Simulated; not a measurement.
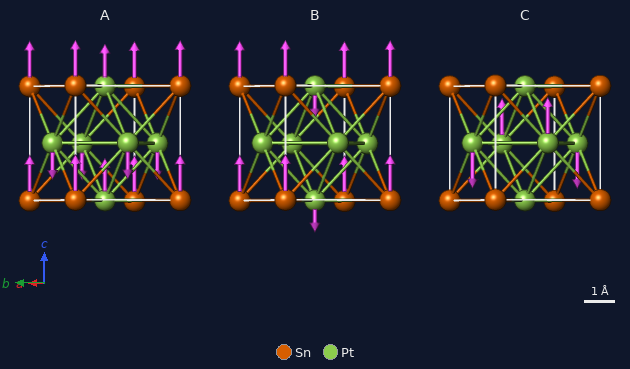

Three optical modes of crystalline SnPt3 relaxed at 8 GPa at the zone centre, in no order (one member of each degenerate set). Displacements are drawn as pink arrows; their common scale and sign are arbitrary. A ball-and-stick model of the cell of the calculation, seen from a free direction.

These are results of DFT LDA, scalar-relativistic, plane waves, PAW, not measurements. (plane-wave cutoff 420 eV; k-point mesh 10 × 10 × 10; occupations fermi dirac; smearing width 0.15 eV; target pressure 8 GPa; no spin polarisation)

The frequencies depend somewhat on the k-mesh and the smearing.

Question: Rank the modes by frequency, softest first.

Answer: C (102 cm⁻¹), B (117 cm⁻¹), A (195 cm⁻¹). C, T₂u: The Sn atoms stay at rest; all motion is along c; atoms of one kind move against one another, with no net shift of their sublattice. B, T₁u: All motion is along c; the kinetic energy is shared as Sn 60 %, Pt 40 %. A, T₁u: All motion is along c; the kinetic energy is shared as Pt 77 %, Sn 23 %. The crystal is metallic in this run.

Time and hardware: a run of the LDA phonon calculation behind this took 4.4 min (wall time) on one thread of Arm Neoverse V1, with a peak memory of 1.7 GiB. Command: `dft run input.yaml --threads 1 --pin off --max-ram 3072MiB --backend cpu --events-out ev --progress --plain --runs-dir out`. The host was shared with other jobs. The program was a development build.
